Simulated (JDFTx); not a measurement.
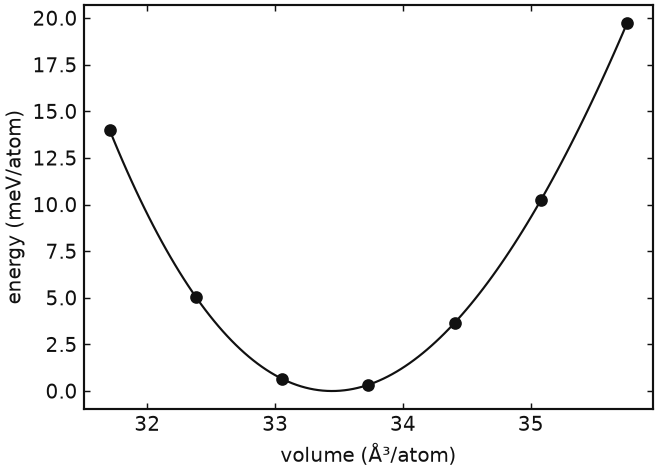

Plotted: energy against volume for TePb, space group Fm-3m (No. 225).

The given structure:
```
Pb Te
1.0
     0.00000    3.23100    3.23100
     3.23100    0.00000    3.23100
     3.23100    3.23100    0.00000
Pb Te
1 1
Cartesian
  0.0000 0.0000 0.0000
  3.2310 3.2310 3.2310
```

Computed with JDFTx 1.7.0 (patched build): plane-wave DFT, no spin polarisation; energies at scaled volumes of the given cell, shape and fractions fixed, counted from the fit's minimum, third-order Birch-Murnaghan fit. Level: PBEsol.

k mesh 7×7×7; occupations Fermi–Dirac; smearing width 0.05 eV; potentials PseudoDojo SR PBEsol 0.4.1 standard; wave cutoff 1088 eV; density cutoff 8708 eV.

This calculation gives: equilibrium volume 33.45 Å³/atom and bulk modulus 44.9 GPa.

Now Te is replaced by Se on all its sites, which gives PbSe in the same structure. The second calculation uses wave cutoff 1170.09 eV. Predict the effect.

The equilibrium volume falls from 33.45 to 28.41 Å³/atom (−15 %) and the bulk modulus rises from 44.9 to 53.1 GPa (+18 %).

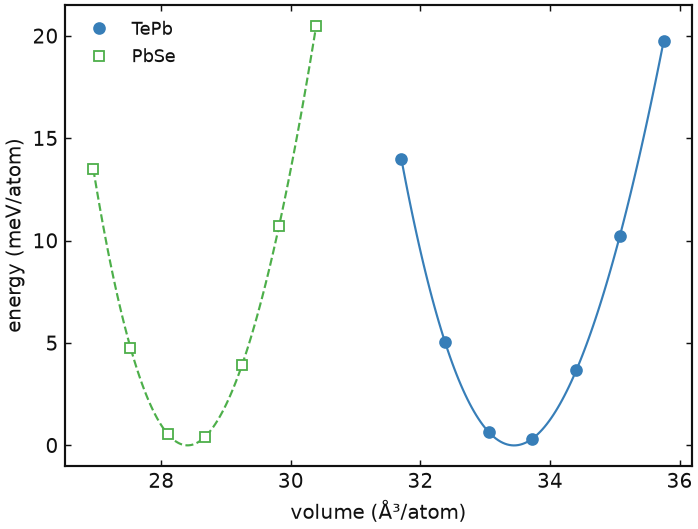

The two results together.

For both, limits of the calculation: spin-orbit coupling left out, heavy elements.

V0 and the bulk modulus come from third-order Birch–Murnaghan fits.
